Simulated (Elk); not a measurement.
Run report: Be2B, single-point calculation

- system: Be2B (Fm-3m, 3 atoms in the cell)
- method: DFT, PBE, all-electron APW+lo, Dirac cores, scalar-relativistic bands (Elk 11.2.3 (patched build))

The structure derives from an entry of the Crystallography Open Database.

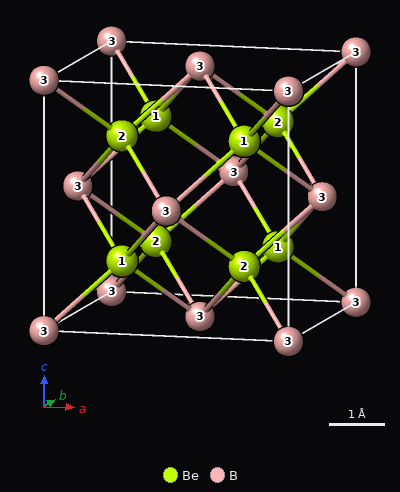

Figure 1. The structure (ball-and-stick view of the cell 4 times as large as that of the calculation, set on its symmetry axes, seen slightly off an axis; atoms are numbered from 1 in the order of the input). An atom can appear more than once, as a periodic image.

## Input file (elk.in)
```
tasks
  0

xctype
  20

rgkmax
  7.0

gmaxvr
  12.0

lmaxapw
  8

lmaxo
  6

lmaxi
  3

nrmtscf
  1.5

nempty
  5

epspot
  1e-06

epsengy
  1e-05

maxscl
  50

lradstp
  4

swidth
  0.003

sppath
  './'

avec
  0.00000000000 4.41251050100 4.41251050100
  4.41251050100 0.00000000000 4.41251050100
  4.41251050100 4.41251050100 0.00000000000

atoms
  2
  'Be.in'
  2
  0.250000000000 0.250000000000 0.250000000000   0.000 0.000 0.000
  0.750000000000 0.750000000000 0.750000000000   0.000 0.000 0.000
  'B.in'
  1
  0.000000000000 0.000000000000 0.000000000000   0.000 0.000 0.000

ngrid
  9 9 9
```

Launched with:
```bash
OMP_NUM_THREADS=1 elk
```

## Standard output
```
┌─────────────────────────────────┐
│ Elk code version 11.2.3 started │
└─────────────────────────────────┘

Error(readinput): invalid block name : ngrid
```

## Outcome

- outcome: refused by the program
- space group (tolerance 0.01 Å): Fm-3m (225)
- hardware: 1 thread of Intel Xeon (Granite Rapids), 192 GiB of memory available, shared host

Some settings of this run were drawn to be unusual or wrong. The program refused the input: “Error(readinput): invalid block name : ngrid”

The Elk run behind this (3 atoms in its input) lasted 0.01 s of wall time on one thread of Intel Xeon 6975P-C (Granite Rapids). The machine was shared with other jobs.
